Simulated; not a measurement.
System: a slab of MoSe₂, 6 atoms in the cell.

```xyz
6
Lattice="3.3211 0.0000 0.0000 -1.6605 2.8761 0.0000 0.0000 0.0000 22.8938" Properties=species:S:1:pos:R:3 pbc="T T T"
Mo    0.0000    1.9174   19.5047
Mo    1.6605    0.9587    3.3891
Se    1.6605    0.9587   17.8517
Se    0.0000    1.9174    1.7345
Se    1.6605    0.9587   21.1594
Se    0.0000    1.9174    5.0421
```

LDA, built-in PAW, no spin polarisation, no spin-orbit coupling, 9×9×2 k mesh, 420 eV cutoff, Fermi-Dirac smearing of 0.05 eV.

What does the calculation give for the electronic structure? The path is Γ–M–K–Γ.

A semiconductor. The gap along this path is 1.26 eV and indirect, from the valence-band top at Γ to the conduction-band bottom at K; the smallest direct gap is 1.40 eV, at K. The top valence level at Γ is a single band, not degenerate (spin aside). The top valence band spans 1.1 eV and the lowest conduction band 1.4 eV. The direct gaps are 1.40 eV at K, 2.67 eV at Γ and 2.51 eV at M.

Spin-orbit coupling is left out, which matters for Mo and Se. The PAW data sets were made with another functional. The spacing between the layers, which shifts such gaps, was taken as given. LDA, GGA and most meta-GGA functionals understate gaps.

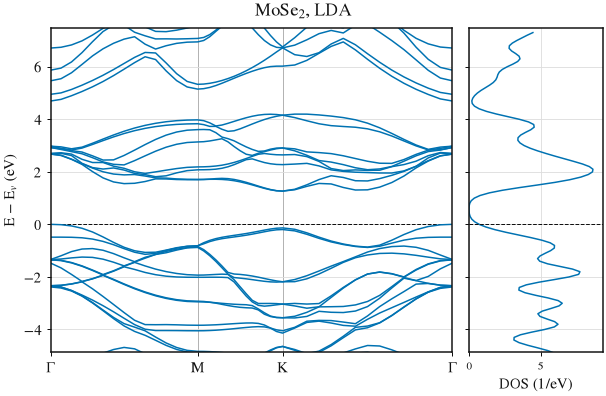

Band structure and density of states. Energies are counted from the top of the valence band. The DOS curve is built from the levels of the k mesh with Gaussians 0.55 eV wide, which also blur the band edges; ripples of that width can come from the mesh.

Run time: a run of the LDA band structure behind this (6 atoms in its input) took 61 s of wall time on one thread of Intel Xeon at 2.3 GHz, with a peak memory of 0.97 GiB. Launch command: `dft run input.yaml --threads 1 --pin off --max-ram 3584MiB --backend cpu --events-out ev --progress --plain --runs-dir out`. The host was shared, so the time is rough. The program was a development build.
